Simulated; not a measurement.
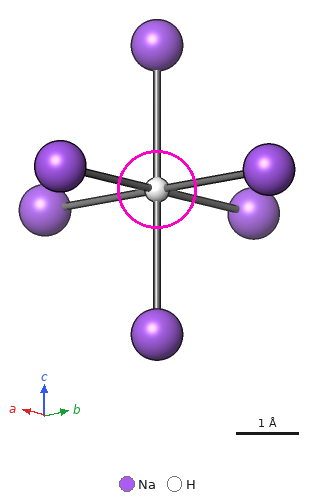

Perfect NaH. Style: ball-and-stick. Shown: the atoms within 3.3 Å of one point, from a free direction.

Method: DFT, PBE, plane-wave PAW, default files, scalar-relativistic. (plane-wave cutoff 420 eV; k-point mesh 3 × 3 × 3; occupations fermi dirac; smearing width 0.01 eV; no spin polarisation) A uniform background neutralises the charged cell. The axes drawn are those of the host's conventional cell.

A hydrogen atom is replaced by tellurium at the ringed place, in charge state −1. The supercell has 54 sites, and the atoms are relaxed at the host's cell.

How do the neighbours respond?

Answer. In the host the H atom has 6 Na at 2.39 Å; the Te atom ends with 6 Na at 2.72 Å. Of the host's atoms, a sodium atom moves furthest from its site, by 0.34 Å. Relaxing the atoms from the host's sites lowers the energy by 3.29 eV.

The relaxed defect, seen from the same direction:

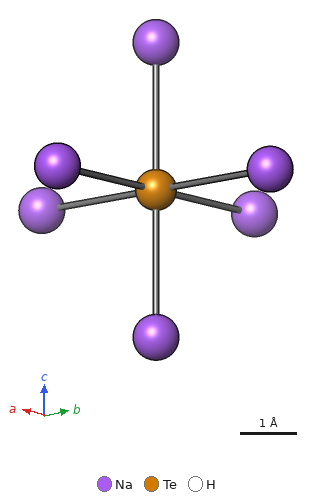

Limits of the set-up: the cell is charged, on a uniform background, and energies carry no finite-size correction.

Timing: the run behind this (54 atoms in its input) took 4 min (wall time) on one thread of Arm Neoverse V2. The command was `dft run input.yaml --threads 1 --pin off --max-ram 3072MiB --backend cpu --events-out ev --progress --plain --runs-dir out`. The machine was shared, and the program was a development build.
